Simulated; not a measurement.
## MoS2: one change and its effect

System: MoS2 (3 atoms in the cell).
Method of run A: DFT PBE, scalar-relativistic, plane waves, PAW, no spin polarisation.

The structure derives from a Materials Project entry. Text and figures count atoms from 1; the logs count them from 0 in places.

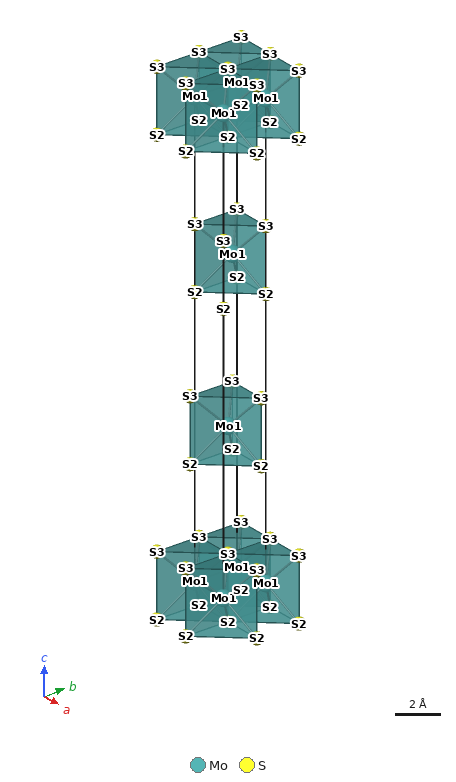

Fig. 1: The structure as given in the input (polyhedral view of the cell 3 times as large as that of the calculation, set on its symmetry axes, seen slightly off an axis; polyhedra are completed across the faces of the cell; atoms are numbered from 1 in the order of the input). An atom can appear more than once, as a periodic image.

### Input, run A
```yaml
crystal:
  lattice:
    - [1.5925883247, 0.919481298, 7.4383347221]
    - [-1.5925883247, 0.919481298, 7.4383347221]
    - [0.0, -1.838962596, 7.4383347221]
  atoms:
    - { symbol: Mo, position: [0.9997777723, 0.9997777723, 0.9997777723] }
    - { symbol: S, position: [0.4031330547, 0.4031330547, 0.4031330547] }
    - { symbol: S, position: [0.263090173, 0.263090173, 0.263090173] }
basis:
  ecutwfc: 420
kpoints:
  mp_grid: { grid: [12, 12, 12] }
hamiltonian:
  xc: pbe
scf:
  occupations: { method: gaussian, width: 0.02 }
output:
  forces: true
  stress: true
  eigenvalues: true
relax:
  adjacent_minimum: "off"
  f_tol: 0.005
  max_steps: 80
  cell: { stress_tol: 0.05 }
```

Command:
```bash
dft run input.yaml --threads 4 --pin off --max-ram 10240MiB --backend cpu --events-out ev --progress --plain --runs-dir out
```

Hardware: 4 threads of Arm Neoverse V2, 24 GiB of memory available, shared host.

### Output, shortened to warnings, some set-up lines, iterations and results (run A)
```
Basis set: ecut = 420 eV, 1291 PW (Γ), FFT grids on a1−a3, a2−a3, a3, exchange–correlation on 48×48×108 points (8 copies of the dense FFT grid, shifted against one another)
Symmetry: 6 space group operations
k-points: 189 of 1728 (time reversal used)
Initial density: superposition of atomic densities (neutral atoms: chi_scale 0, normalization atom), corrected by the library's trained network
[...]
SCF iter   1: F=—  HF=-6762.813551 eV  |F-HF|=—  |Δ(HF+E_count)|=         —  Δρ=4.90e-3  dr2=5.16e-3  ethr=1.77e-3  ⟨swp⟩=6.5  Hψ=18291  notcnv=0
SCF iter   2: F=—  HF=-6762.819319 eV  |F-HF|=—  |Δ(HF+E_count)|=   5.77e-3  Δρ=3.24e-3  dr2=8.90e-3  ethr=1.98e-5  ⟨swp⟩=2.6  Hψ=7613  notcnv=0
SCF iter   3: F=—  HF=-6762.820369 eV  |F-HF|=—  |Δ(HF+E_count)|=   1.05e-3  Δρ=2.61e-3  dr2=8.17e-3  ethr=1.98e-5  ⟨swp⟩=2.4  Hψ=5375  notcnv=0
SCF iter   4: F=—  HF=-6762.819962 eV  |F-HF|=—  |Δ(HF+E_count)|=   4.08e-4  Δρ=1.34e-3  dr2=5.01e-4  ethr=1.98e-5  ⟨swp⟩=2.1  Hψ=4398  notcnv=0
SCF iter   5: F=—  HF=-6762.820529 eV  |F-HF|=—  |Δ(HF+E_count)|=   5.67e-4  Δρ=1.92e-4  dr2=1.17e-5  ethr=1.93e-6  ⟨swp⟩=2.0  Hψ=4777  notcnv=0
[... 8 lines ...]
SCF iter   4: F=—  HF=-6762.820493 eV  |F-HF|=—  |Δ(HF+E_count)|=  6.57e-10  Δρ=1.30e-6  dr2=8.32e-10  ethr=6.69e-11  ⟨swp⟩=2.0  Hψ=3774  notcnv=0
SCF iter   5: F=—  HF=-6762.820493 eV  |F-HF|=—  |Δ(HF+E_count)|=   1.57e-9  Δρ=9.26e-7  dr2=2.53e-9  ethr=3.20e-12  ⟨swp⟩=2.1  Hψ=5030  notcnv=0
SCF iter   6: F=-6762.820493 eV  HF=-6762.820493 eV  |F-HF|=4.55e-12  |Δ(HF+E_count)|=  2.55e-10  Δρ=1.23e-7  dr2=1.73e-11  ethr=1.00e-12  ⟨swp⟩=6.0  Hψ=18720  notcnv=0
SCF 2 converged in 6 iterations: F = -6762.820493 eV  dr2 = 1.73e-11
relax step   2: F+E_penalty+E_count = -6762.82049332 eV  Δ(F+E_penalty+E_count) = -4.587e-8 eV  max|allowed force component| = 6.962e-4 eV/Å  Δτ_max = 0.0000 Å  P = -0.002 …
basis re-selected at this cell: Δ(F+E_penalty+E_count) = -4.587e-8 eV, ΔP = +0.001 GPa vs the last step (what re-selecting the basis moved, of the pressure what is left beyond the Pulay correction that the steps carried, after the strain that the cell walked since its last selection, with what the …
SCF converged after 6 iterations
Free energy (F): -6762.820493 eV
Harris-Foulkes:  -6762.820493 eV  (|F-HF|=4.55e-12)
Internal energy: -6762.820493 eV  (E = F + TS)
E sigma→0 (E₀):  -6762.820493 eV
Fermi energy:    8.249099 eV
--- Per-component energies (eV) ---
  E_band       = -231.250023
  E_kinetic    = 654.894084
  E_local      = -2938.563244  (includes V_loc(G=0)·N_el)
  E_nonlocal   = 199.064645
  E_hartree    = 1205.490104
  E_xc         = -378.046431
  E_vxc        = -404.358048  (∫ρ·V_xc dr)
  E_paw        = -4401.470412  (= ΣΔE_a)
  E_vpaw       = -153.267775  (= ΣTr[D̂ρ^β])
  E_aug_tail   = 0.000043  (compensation charges beyond the density's cutoff)
  E_ewald      = -1104.189283
  E_smearing   = -0.000000  (= −TS)
  E_closure    = 0.000000  (closes the sum)
  Σ components = -6762.820493   (vs F -6762.820493, Δ=0.00e0)
--- Forces (eV/Å), atoms counted from 1 ---
  atom   1  Mo     0.00000000    -0.00000000     0.00001003
  atom   2  S      0.00000000    -0.00000000     0.00068476
  atom   3  S      0.00000000    -0.00000000    -0.00069694
  max |Σ_I F_I| component: 2.15e-6 eV/Å
--- Stress (GPa, compression-positive) ---
       -0.006843       0.000000      -0.000000
        0.000000      -0.006843      -0.000000
       -0.000000      -0.000000       0.006238
  P = ⅓ Tr σ = -0.0025 GPa (-0.025 kbar)
--- Relaxed structure (1 steps of the walk, 1 accepted, 1 SCFs on fresh bases) ---
  F+E_penalty+E_count = -6762.82049332 eV   max|allowed force component| = 6.962e-4 eV/Å   (the final SCF, on the basis selected at the relaxed cell)
  cell:  # Å, volume = 65.3542 Å³
    - [1.592588324722689, 0.9194812979869004, 7.4383347221]
    - [-1.592588324722689, 0.9194812979869004, 7.4383347221]
    - [0.0, -1.8389625959738007, 7.4383347221]
  atoms:
    - { symbol: Mo, position: [0.9997777723, 0.9997777723, 0.9997777723] }
    - { symbol: S, position: [0.4031330547, 0.4031330547, 0.4031330547] }
    - { symbol: S, position: [0.263090173, 0.263090173, 0.263090173] }
```

For run B the input was changed thus:
```diff
+  hubbard: { sites: [{ species: Mo, l: d, u_eff: 6.0 }], double_counting: fll }
```

Predict how the results change.

The total energies belong to different models, so their difference says nothing on which is more stable or more accurate. The gap on the mesh goes from 1.45 to 1.08 eV. The volume per atom goes from 21.78 to 21.89 Å³. The SCF takes 37 iterations over all geometry steps against 14. On the same kind of shared host run B took about 2.4 times as long. The two runs start from different initial densities, which also moves the count.

### Output, shortened to warnings, some set-up lines, iterations and results (run B)
```
Basis set: ecut = 420 eV, 1291 PW (Γ), FFT grids on a1−a3, a2−a3, a3, exchange–correlation on 48×48×108 points (8 copies of the dense FFT grid, shifted against one another)
Symmetry: 6 space group operations
k-points: 189 of 1728 (time reversal used)
Initial density: superposition of atomic densities (chi_scale 0.1, normalization cell, long waves of neutral atoms under a Hubbard term (reshape's long-wave potential 0.16 eV rms, cloud 2.59 Å wide))
[...]
SCF iter   1: F=—  HF=-6756.078711 eV  |F-HF|=—  |Δ(HF+E_count)|=         —  Δρ=5.76e-2  dr2=2.68e0  ethr=3.10e-3  ⟨swp⟩=6.5  Hψ=18604  notcnv=0
SCF iter   2: F=—  HF=-6755.747870 eV  |F-HF|=—  |Δ(HF+E_count)|=   3.31e-1  Δρ=4.40e-2  dr2=2.84e0  ethr=3.10e-3  ⟨swp⟩=3.0  Hψ=8670  notcnv=0
SCF iter   3: F=—  HF=-6755.553375 eV  |F-HF|=—  |Δ(HF+E_count)|=   1.94e-1  Δρ=2.81e-2  dr2=1.26e0  ethr=3.10e-3  ⟨swp⟩=3.7  Hψ=7911  notcnv=0
SCF iter   4: F=—  HF=-6755.405232 eV  |F-HF|=—  |Δ(HF+E_count)|=   1.48e-1  Δρ=1.27e-2  dr2=1.39e-1  ethr=3.10e-3  ⟨swp⟩=2.0  Hψ=5033  notcnv=0
SCF iter   5: F=—  HF=-6755.406010 eV  |F-HF|=—  |Δ(HF+E_count)|=   7.78e-4  Δρ=2.46e-3  dr2=3.22e-3  ethr=5.36e-4  ⟨swp⟩=2.0  Hψ=4529  notcnv=0
[... 35 lines ...]
SCF iter   3: F=—  HF=-6755.412508 eV  |F-HF|=—  |Δ(HF+E_count)|=   8.28e-6  Δρ=7.51e-6  dr2=4.09e-8  ethr=3.36e-11  ⟨swp⟩=2.7  Hψ=5623  notcnv=0  recentre
SCF iter   4: F=—  HF=-6755.412509 eV  |F-HF|=—  |Δ(HF+E_count)|=   1.34e-6  Δρ=2.65e-6  dr2=1.68e-10  ethr=3.36e-11  ⟨swp⟩=2.0  Hψ=4517  notcnv=0
SCF iter   5: F=-6755.412510 eV  HF=-6755.412510 eV  |F-HF|=2.19e-9  |Δ(HF+E_count)|=   2.84e-7  Δρ=3.07e-7  dr2=1.65e-11  ethr=1.00e-12  ⟨swp⟩=5.7  Hψ=18087  notcnv=0
SCF 4 converged in 5 iterations: F = -6755.412510 eV  dr2 = 1.65e-11
relax step   4: F+E_penalty+E_count = -6755.41250967 eV  Δ(F+E_penalty+E_count) = -2.970e-5 eV  max|allowed force component| = 3.707e-4 eV/Å  Δτ_max = 0.0000 Å  P = -0.005 …
basis re-selected at this cell: Δ(F+E_penalty+E_count) = -2.970e-5 eV, ΔP = -0.000 GPa vs the last step (what re-selecting the basis moved, of the pressure what is left beyond the Pulay correction that the steps carried, after the strain that the cell walked since its last selection, with what the …
SCF converged after 5 iterations
Free energy (F): -6755.412510 eV
Harris-Foulkes:  -6755.412510 eV  (|F-HF|=2.19e-9)
Internal energy: -6755.412510 eV  (E = F + TS)
E sigma→0 (E₀):  -6755.412510 eV
Fermi energy:    7.664161 eV
--- Per-component energies (eV) ---
  E_band       = -233.375420
  E_kinetic    = 654.950027
  E_local      = -2938.987513  (includes V_loc(G=0)·N_el)
  E_nonlocal   = 199.203308
  E_hartree    = 1204.954926
  E_xc         = -378.016227
  E_vxc        = -404.307829  (∫ρ·V_xc dr)
  E_hubbard    = 7.330028  (on-site DFT+U / exact-exchange correction)
  E_vhub       = -0.836920  (the Hubbard potential's part of the band-sum identity)
  E_paw        = -4401.504953  (= ΣΔE_a)
  E_vpaw       = -153.306342  (= ΣTr[D̂ρ^β])
  E_aug_tail   = 0.000043  (compensation charges beyond the density's cutoff)
  E_ewald      = -1103.342149
  E_smearing   = -0.000000  (= −TS)
  E_closure    = 0.000000  (closes the sum)
  Σ components = -6755.412510   (vs F -6755.412510, Δ=0.00e0)
--- Forces (eV/Å), atoms counted from 1 ---
  atom   1  Mo     0.00000000    -0.00000000     0.00004870
  atom   2  S     -0.00000000    -0.00000000     0.00032176
  atom   3  S      0.00000000    -0.00000000    -0.00037078
  max |Σ_I F_I| component: 3.27e-7 eV/Å
--- Stress (GPa, compression-positive) ---
       -0.003590       0.000000       0.000000
        0.000000      -0.003590       0.000000
        0.000000       0.000000      -0.008014
  P = ⅓ Tr σ = -0.0051 GPa (-0.051 kbar)
Occupation matrices written to [file]
--- Relaxed structure (3 steps of the walk, 2 accepted, 1 SCFs on fresh bases) ---
  F+E_penalty+E_count = -6755.41250967 eV   max|allowed force component| = 3.707e-4 eV/Å   (the final SCF, on the basis selected at the relaxed cell)
  cell:  # Å, volume = 65.6809 Å³
    - [1.596893429925012, 0.9219668516343511, 7.435270071393517]
    - [-1.596893429925012, 0.9219668516343511, 7.435270071393517]
    - [-1.1723599837670864e-34, -1.8439337032687022, 7.435270071393517]
  atoms:
[...]
```

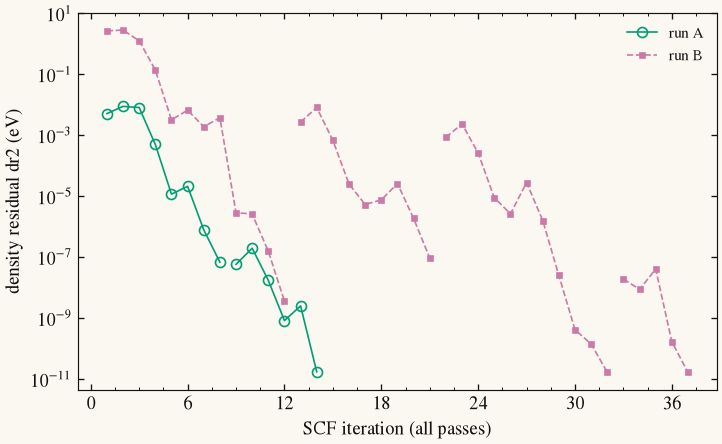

Fig. 2: Convergence of the two runs: density residual dr2 against the SCF iteration. A break in a curve parts two SCF passes. Run A takes 14 iterations in all, and run B takes 37.

### The two runs side by side

```csv
quantity,run A,run B
outcome,converged,converged
free energy per atom (eV),−2254.2735,−2251.8042
gap on the mesh (eV),1.45,1.08
pressure (GPa),0.00,−0.01
volume per atom (Å³),21.78,21.89
largest force (eV/Å),0.001,0.000
SCF iterations,14,37
irreducible k-points,189,189
wall time (shared host),10 s,25 s
```
